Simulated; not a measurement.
# C: 5 runs along one coordinate

System: C (4 atoms in the cell).
Method: Kohn-Sham DFT of a periodic cell, r2SCAN, built-in PAW, no spin polarisation.

The 5 runs differ only in the geometry, by an even scaling of the cell at fixed fractional positions. The structure derives from a Materials Project entry.

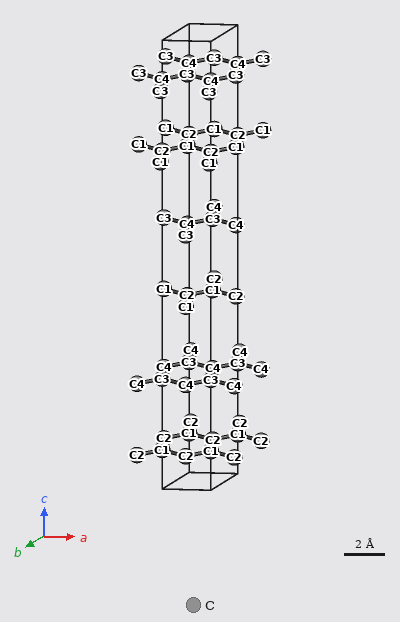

Figure 1. The structure of run 3 (ball-and-stick view of the cell 3 times as large as that of the calculation, set on its symmetry axes, seen at an oblique angle; neighbours outside the cell are drawn fainter; atoms are numbered from 1 in the order of the input).

**Input of run 3**
```yaml
crystal:
  lattice:
    - [1.2331880975, 0.7119814801, 8.2826151019]
    - [-1.2331880975, 0.7119814801, 8.2826151019]
    - [0.0, -1.4239629601, 8.2826151019]
  atoms:
    - { symbol: C, position: [0.08717308, 0.08717308, 0.08717308] }
    - { symbol: C, position: [0.75385006, 0.75385006, 0.75385006] }
    - { symbol: C, position: [0.24614994, 0.24614994, 0.24614994] }
    - { symbol: C, position: [0.91282692, 0.91282692, 0.91282692] }
hamiltonian:
  xc: r2scan
  pseudopotentials: { kind: paw }
kpoints:
  mp_grid: { grid: [12, 12, 12] }
scf:
  occupations: { method: fermi_dirac, width: 0.05 }
output:
  forces: true
  stress: true
  eigenvalues: true
  write_density: true
  write_potential: true
  elf: true
  volumetric_format: npy
```

Command:
```bash
dft run input.yaml --threads 2 --pin off --max-ram 5632MiB --backend cpu --events-out ev --progress --plain --runs-dir out
```

Lattice vectors (Å) and fractional positions of run 3:
```
   1.233188    0.711981    8.282615
  -1.233188    0.711981    8.282615
   0.000000   -1.423963    8.282615
C   0.087173  0.087173  0.087173
C   0.753850  0.753850  0.753850
C   0.246150  0.246150  0.246150
C   0.912827  0.912827  0.912827
```

Run 4 differs from it as follows:
```diff
-    - [1.2331880975, 0.7119814801, 8.2826151019]
-    - [-1.2331880975, 0.7119814801, 8.2826151019]
-    - [0.0, -1.4239629601, 8.2826151019]
+    - [1.2413551441, 0.7166967267, 8.3374684561]
+    - [-1.2413551441, 0.7166967267, 8.3374684561]
+    - [0.0, -1.4333934532, 8.3374684561]
```

**Results, with one run withheld**

```csv
run,volume per atom (Å³),"free energy per atom, from the lowest run given (meV)",pressure (GPa),gap on the mesh (eV)
1,10.472,5.57,6.68,0.21
2,10.690,0.00,1.58,0.20
3,10.908,1.07,−3.07,0.20
4,11.126,?,?,?
5,11.563,38.49,−14.72,0.18
```

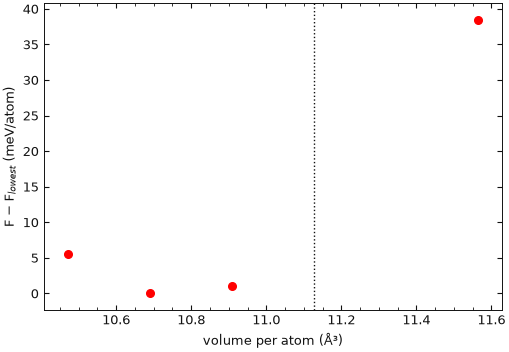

Figure 2. Free energy per atom of the runs given; the dotted line marks run 4.

What should run 4 give?

A quadratic polynomial in V^(−2/3) (the Birch–Murnaghan form), fitted to the 4 runs given, misses them by at most 0.02 meV per atom. With x = V^(−2/3) − 0.20347 Å⁻², it reads F = 0.85035 − 1428.9 x + 4.2128e+05 x² (meV per atom). At run 4 it gives 8.23 meV per atom, and the run itself gives 8.18. The slope of the fit gives a pressure −dF/dV of −7.33 GPa there, and the run prints −7.31 GPa. The fit has its minimum at 10.761 Å³ per atom, where V d²F/dV² gives 235 GPa. Cell shape and fractional positions are held, so this is the stiffness under even scaling; the relaxed bulk modulus wasn't computed. The gap on the mesh goes, without turning, from 0.21 eV in run 1 to 0.18 eV in run 5; run 4 has 0.19 eV. These are gaps of this functional on this mesh, which can miss the band edges; they aren't the measured gap.

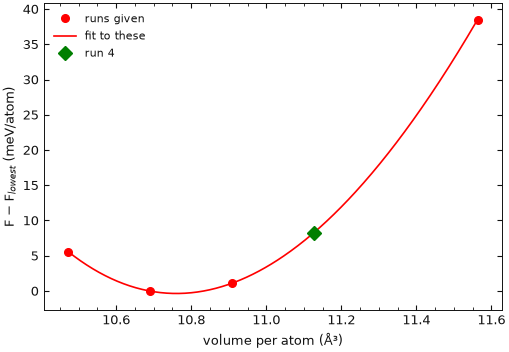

Figure 3. The fit and the withheld run.

**Output, shortened to warnings, some set-up lines, iterations and results (run 4)**
```
Basis set: ecut = 500 eV, 1141 PW (Γ), FFT grids on a1−a2, a2, −a2+a3, exchange–correlation on 80×256×80 points (64 copies of the dense FFT grid, shifted against one another)
Symmetry: 12 space group operations
k-points: 189 of 1728
Initial density: superposition of atomic densities (neutral atoms: chi_scale 0, normalization atom), corrected by the library's trained network
[...]
SCF iter   1: F=—  HF=-1006.523621 eV  |F-HF|=—  |Δ(HF+E_count)|=         —  Δρ=7.83e-3  dr2=8.40e-3  dr2_τ=7.59e-1  ethr=1.77e-3  ⟨swp⟩=6.5  Hψ=13741  notcnv=0
SCF iter   2: F=—  HF=-1006.598733 eV  |F-HF|=—  |Δ(HF+E_count)|=   7.51e-2  Δρ=1.21e-3  dr2=6.11e-4  dr2_τ=3.21e-5  ethr=5.25e-5  ⟨swp⟩=2.0  Hψ=6048  notcnv=0
SCF iter   3: F=—  HF=-1006.598760 eV  |F-HF|=—  |Δ(HF+E_count)|=   2.76e-5  Δρ=5.30e-4  dr2=4.70e-4  dr2_τ=9.39e-6  ethr=3.82e-6  ⟨swp⟩=2.0  Hψ=3684  notcnv=0
SCF iter   4: F=—  HF=-1006.598629 eV  |F-HF|=—  |Δ(HF+E_count)|=   1.32e-4  Δρ=1.31e-4  dr2=2.82e-5  dr2_τ=8.01e-7  ethr=2.94e-6  ⟨swp⟩=2.0  Hψ=3148  notcnv=0
SCF iter   5: F=—  HF=-1006.598622 eV  |F-HF|=—  |Δ(HF+E_count)|=   6.61e-6  Δρ=2.55e-5  dr2=2.89e-7  dr2_τ=1.49e-8  ethr=1.76e-7  ⟨swp⟩=2.3  Hψ=3168  notcnv=0
SCF iter   6: F=-1006.598622 eV  HF=-1006.598622 eV  |F-HF|=9.48e-10  |Δ(HF+E_count)|=   1.53e-7  Δρ=4.49e-6  dr2=5.81e-9  dr2_τ=1.02e-9  ethr=6.25e-10  ⟨swp⟩=10.4  Hψ=17481  …
SCF 1 converged in 6 iterations: F = -1006.598622 eV  dr2 = 5.81e-9
SCF converged after 6 iterations
Free energy (F): -1006.598622 eV
Harris-Foulkes:  -1006.598622 eV  (|F-HF|=9.48e-10)
Internal energy: -1006.597047 eV  (E = F + TS)
E sigma→0 (E₀):  -1006.597835 eV
Entropy (-TS):   -0.001575 eV (-0.394 meV/atom)
Fermi energy:    4.630604 eV
--- Per-component energies (eV) ---
  E_band       = -80.479107
  E_kinetic    = 359.428201
  E_local      = -869.581623  (includes V_loc(G=0)·N_el)
  E_nonlocal   = 106.828071
  E_hartree    = 297.363123
  E_xc         = -187.649941
  E_vxc        = -260.043403  (∫ρ·V_xc dr)
  E_paw        = -403.132625  (= ΣΔE_a)
  E_vpaw       = -26.543051  (= ΣTr[D̂ρ^β])
  E_aug_tail   = 0.000020  (compensation charges beyond the density's cutoff)
  E_vtau       = 14.705352  (kinetic-family band-sum trace: ∫τ·v_τ [+ j·A + Jᵃ·Aᵃ] dr)
  E_ewald      = -309.753179
  E_core_change = -0.099095  (= ΣΔE_core)
  E_smearing   = -0.001575  (= −TS)
  E_closure    = 0.000000  (closes the sum)
  Σ components = -1006.598622   (vs F -1006.598622, Δ=0.00e0)
--- Forces (eV/Å), atoms counted from 1 ---
  atom   1  C      0.00000000     0.00000000     0.00549819
  atom   2  C     -0.00000000    -0.00000000    -0.00313103
  atom   3  C      0.00000000     0.00000000     0.00313103
  atom   4  C     -0.00000000    -0.00000000    -0.00549819
  max |Σ_I F_I| component: 0.00e0 eV/Å
--- Stress (GPa, compression-positive) ---
      -10.595538      -0.000000      -0.000000
       -0.000000     -10.595538       0.000000
       -0.000000       0.000000      -0.753873
  P = ⅓ Tr σ = -7.3150 GPa (-73.150 kbar)
```
